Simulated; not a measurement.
**A Fermi-surface study of SrCd (space group Pm-3m, No. 221)**

The calculation's input:

```yaml
crystal:
  lattice:
    - [4.003, 0.0, 0.0]
    - [0.0, 4.003, 0.0]
    - [0.0, 0.0, 4.003]
  atoms:
    - { symbol: Sr, position: [0.5, 0.5, 0.5] }
    - { symbol: Cd, position: [0.0, 0.0, 0.0] }
basis:
  ecutwfc: 500
kpoints:
  mp_grid: { grid: [10, 10, 10] }
hamiltonian:
  xc: r2scan
  pseudopotentials: { kind: paw }
scf:
  occupations: { method: gaussian, width: 0.05 }
output:
  forces: true
  eigenvalues: true
  eigenstates:
    nscf_kmesh: { grid: [30, 30, 30] }
    top_band: c6
    de_dk: true
    localisation: true
  stress: true
checkpoint:
  write: ck
  compress: false
  write_wavefunctions: false
  write_every: 100000
```

Command:

```sh
dft run input.yaml --threads 1 --pin off --max-ram 3072MiB --backend cpu --events-out ev --progress --plain --runs-dir out
```

These are results of an electronic-structure code, DFT r2SCAN, scalar-relativistic, plane waves, PAW; levels and slopes on a dense k mesh at the converged density, not measurements. No spin polarisation. Mesh 30×30×30, interpolated with the band slopes. Unrelaxed database geometry.

Part 1: The sheets

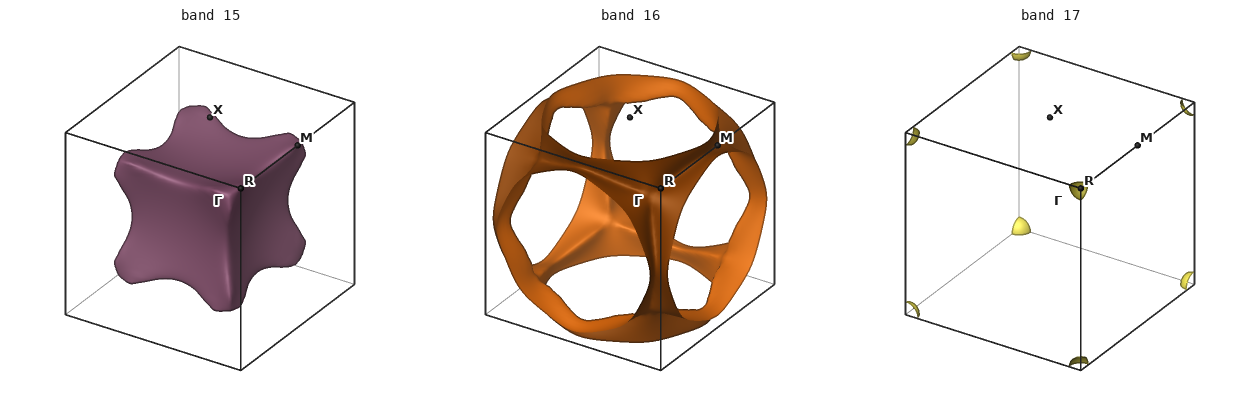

The figure shows the computed Fermi surface of this crystal. Each panel holds one band. The brighter face of a sheet looks towards empty states.

> What does each sheet look like, and where are the electron and hole pockets?

Three bands cross the Fermi level; this is a three-dimensional metal.

Band 15: one hole pocket centred at Γ (18 % of the zone).
Band 16: an open electron network that joins neighbouring zones in all directions (18 % of the zone).
Band 17: one electron pocket centred at R (0.13 % of the zone).
A pocket cut by a face of the zone is counted once with the part on the opposite face.

> How large are the density of states and the plasma frequency?

The density of states at the Fermi level is 1.4 states/eV per primitive cell. The intraband plasma frequency is 5.1 eV in all directions.

Part 2: Cuts and bands

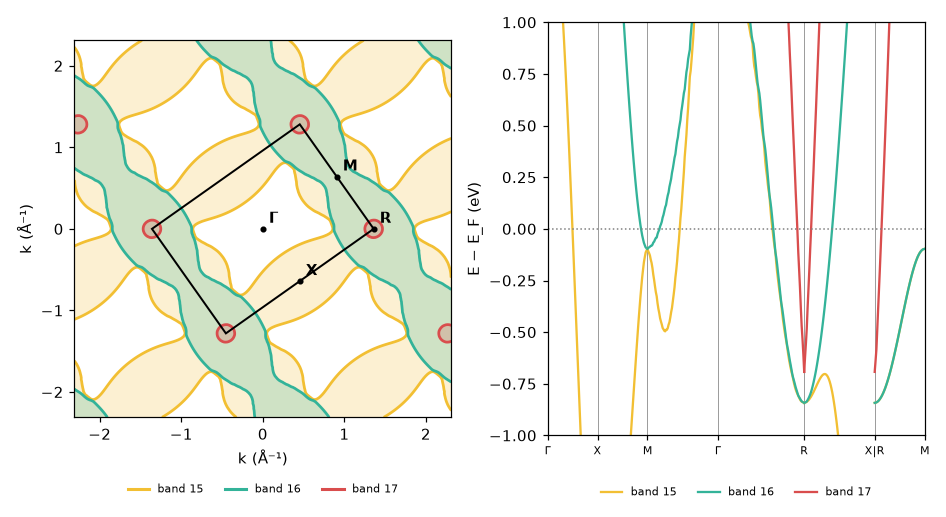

This crystal: cut through the Fermi surface in the plane through Γ, R and M, filled states shaded, and the bands that cross the Fermi level.

> For each band, read its level at the labelled points (eV from the Fermi level).

| band | Γ | R | M | X |
| --- | --- | --- | --- | --- |
| band 15 | above | −0.84 | −0.10 | below |
| band 16 | above | −0.84 | −0.10 | above |
| band 17 | above | −0.69 | above | above |

Negative values are filled states; "above" and "below" lie outside the plotted window.

Part 3: Speeds

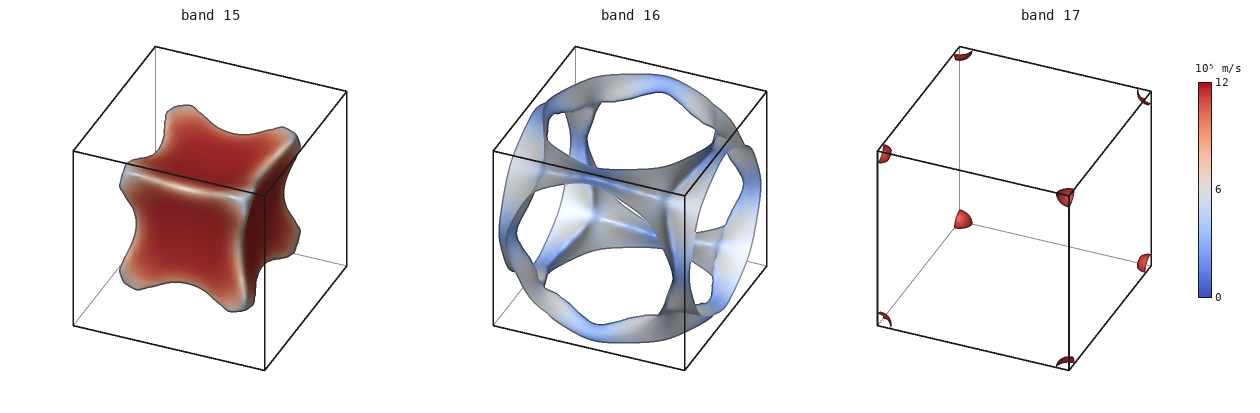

Fermi surface of this crystal, coloured by the Fermi speed.

> How fast are the electrons on each sheet?

Band 15: 5.7 to 12 × 10⁵ m/s over most of the sheet, 9.5 × 10⁵ m/s on average over states. Band 16: 3.0 to 6.1 × 10⁵ m/s over most of the sheet, 4.7 × 10⁵ m/s on average over states. Band 17: 11 to 11 × 10⁵ m/s over most of the sheet, 11 × 10⁵ m/s on average over states.

> Which of these bands adds most to the density of states at the Fermi level?

Band 16, with 0.90 of 1.4 states/eV per cell.

Spin-orbit coupling is left out; with Sr and Cd it can split, shift or remove sheets. Necks and pockets thinner than about two mesh steps aren't resolved, so separate pockets may in truth be joined.

Cost: 2.7 min on 1 thread of Arm Neoverse N1 (shared host), peak memory 0.93 GiB.
